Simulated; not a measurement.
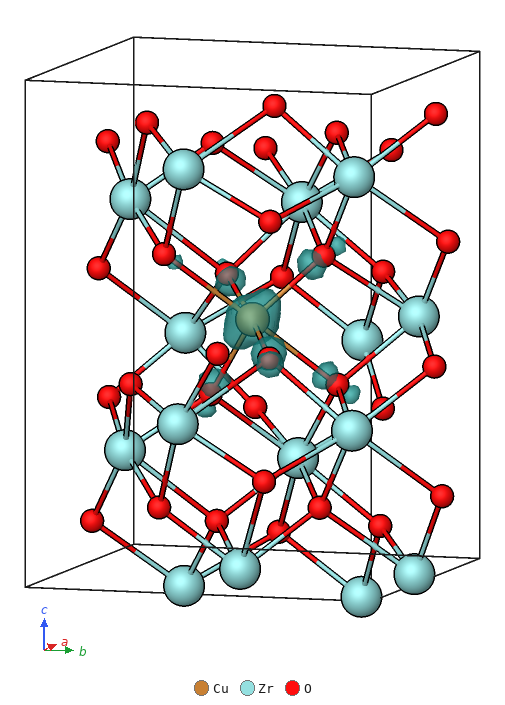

Figure 1: Cu on a zirconium site in ZrO2 (48-site supercell, relaxed). Density of the Kohn–Sham states between +0.22 and +0.83 eV from the Fermi level (set midway between the highest filled and lowest empty level), scaled to one electron: teal surface at 0.1 1/Å³, in the supercell (defect at the centre) seen at an oblique angle.

Host space group P4_2/nmc; k mesh 2×2×1, Gaussian smearing of 0.05 eV; spin-polarised. The Cu atom has relaxed 0.4 Å away from where it was put; distances are from its end position. Periodic copies of the defect are only 7.3 Å apart, so its states may overlap. The defect started at one place with small seeded moments; other sites and spin states weren't tried.

Method: DFT PBE, scalar-relativistic, plane waves, PAW.

In a PAW calculation such maps are meaningful between the atoms, not at the nuclei.

> Is this a localised defect state, and where does it sit?

The summed density of these states is localised: about 85 % of it stands above the even share that like atoms far from the site hold, and about 70 % lies on the five atoms within 2.0 Å of the site, out of 48. The largest shares are on the Cu atom at the site (30 %), four O atoms 1.9 Å from the site (40 % together), one O atom 2.2 Å from the site (10 %) and one O atom 2.3 Å from the site (under 10 %). Shares are sums over atomic cells sized by the Bader volumes. Projected on a minimal set of atomic orbitals, a measure other than the cells, its character is O 2p (65 %) and Cu 3d (30 %). The window holds 3 spin-orbitals, empty. The perfect supercell's gap on this k mesh is 4.0 eV (semilocal functionals narrow gaps, and a coarse mesh can miss the band edges).

Timing: 4 timed runs behind this (inputs of 48 atoms) took 2.9 s to 5.3 min of wall time each, on 4 threads of Intel Xeon 6975P-C (Granite Rapids). Launch command: `dft run input.yaml --threads 4 --pin off --max-ram 10240MiB --backend cpu --events-out ev --progress --plain --runs-dir out`. The hosts were shared, so the times are rough. The program was a development build.
